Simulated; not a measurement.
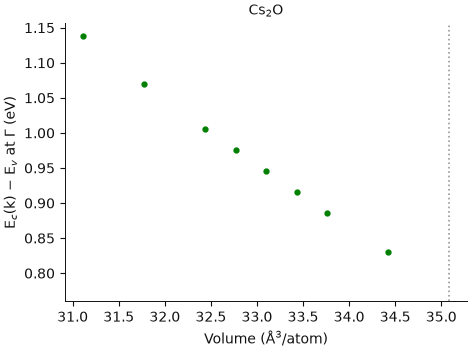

Lowest conduction level at Γ, counted from the valence-band top at L. In reduced coordinates of the cell that was run, L is (0.5, 0, 0). One run is left out (dotted line).

System: Cs₂O, space group R-3m, 3 atoms in the primitive cell. The cell is scaled at fixed shape and fractional positions. At 33.10 Å³/atom, a = 4.256 Å, c = 18.990 Å (hexagonal axes). LDA, all-electron LAPW, no spin polarisation, no spin-orbit coupling, 8×8×8 k mesh, Fermi-Dirac smearing of 0.03 eV.

| volume | Γ (eV) | pressure (GPa) |
| --- | --- | --- |
| 31.11 Å³/atom | 1.14 | −0.8 |
| 31.78 Å³/atom | 1.07 | −1.3 |
| 32.44 Å³/atom | 1.01 | −1.8 |
| 32.77 Å³/atom | 0.98 | −2.0 |
| 33.10 Å³/atom | 0.95 | −2.2 |
| 33.43 Å³/atom | 0.92 | −2.3 |
| 33.76 Å³/atom | 0.89 | −2.5 |
| 34.42 Å³/atom | 0.83 | −2.8 |

Question: What does the missing run, at 35.09 Å³/atom, give?

Answer: A fit through the other points against the logarithm of the volume gives 0.77 eV at Γ (a straight line). The run itself gives 0.78 eV, within 0.01 eV of the estimate.

Spin-orbit coupling is left out, which matters for Cs. LDA, GGA and most meta-GGA functionals understate gaps.

Cost: 9 timed runs behind this (inputs of 3 atoms) needed 38 s to 1.7 min of wall time each (median 67 s), on one thread of various Arm Neoverse and Intel Xeon processors. Launch command: `dft run input.yaml --threads 1 --pin off --max-ram 4096MiB --backend cpu --events-out ev --progress --plain --runs-dir out`. The hosts were shared with other jobs. The program was a development build.
